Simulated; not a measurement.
Consider TaRu.

The calculation's input:

```
crystal:
  lattice:
    - [4.2754835027, 0.0, -3.3899743896]
    - [-4.2754835027, 0.0, -3.3899743896]
    - [0.0, 4.2764824418, 3.3899743896]
  atoms:
    - { symbol: Ta, position: [0.0, 0.0, 0.5] }
    - { symbol: Ta, position: [0.5, 0.0, 0.0] }
    - { symbol: Ta, position: [0.0, 0.5, 0.0] }
    - { symbol: Ta, position: [0.5, 0.5, 0.5] }
    - { symbol: Ru, position: [0.5, 0.0, 0.5] }
    - { symbol: Ru, position: [0.0, 0.0, 0.0] }
    - { symbol: Ru, position: [0.5, 0.5, 0.0] }
    - { symbol: Ru, position: [0.0, 0.5, 0.5] }
basis:
  ecutwfc: 420
kpoints:
  mp_grid: { grid: [8, 8, 8] }
hamiltonian:
  xc: pbesol
scf:
  occupations: { method: gaussian, width: 0.15 }
output:
  forces: true
  stress: true
  eigenvalues: true
  write_density: true
  write_potential: true
  elf: true
  volumetric_format: npy
```

Command:

```sh
dft run input.yaml --threads 2 --pin off --max-ram 5120MiB --backend cpu --events-out ev --progress --plain --runs-dir out
```

Space group P4/mmm (the run itself found Cmmm); a cell that goes back to a database of computed crystals (as listed there, or changed since), not necessarily the ambient phase; computed without spin polarisation.

These are results of DFT PBEsol, scalar-relativistic, plane waves, PAW, not measurements.

Q: What can the converged valence pseudo-density and electron localisation function tell about the bonding?

A: Ta–Ru (2.73 Å): the density is about 0.37 e/Å³ at the midpoint; the ELF is about 0.30 at the midpoint.
Ta–Ta (3.02 Å): the density is about 0.26 e/Å³ at the midpoint; the ELF is about 0.30 at the midpoint.
Ru–Ru (3.02 Å): ρ at the midpoint is about 0.28 e/Å³; the ELF is about 0.35 at the midpoint.

Q: Metal or insulator at this level of theory?

A: It is gapless in this calculation (a metal or semimetal).

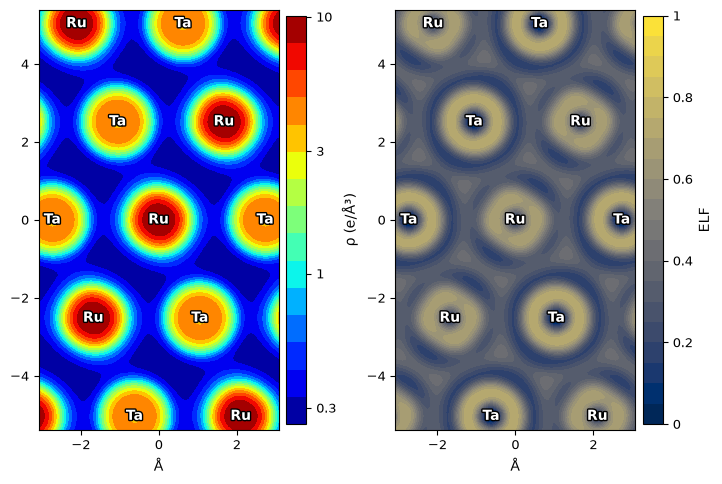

Computed valence pseudo-density and electron localisation function on the (100) plane of the calculation cell, in this order. 

Core electrons are frozen (PAW), and the valence fields are smoothed inside the atomic spheres.

Timing: the PBEsol single point behind this (8 atoms in its input) took 23 s of wall time on 2 threads of Arm Neoverse V2, with a peak memory of 0.8 GiB. The host was shared with other jobs. The program was a development build.
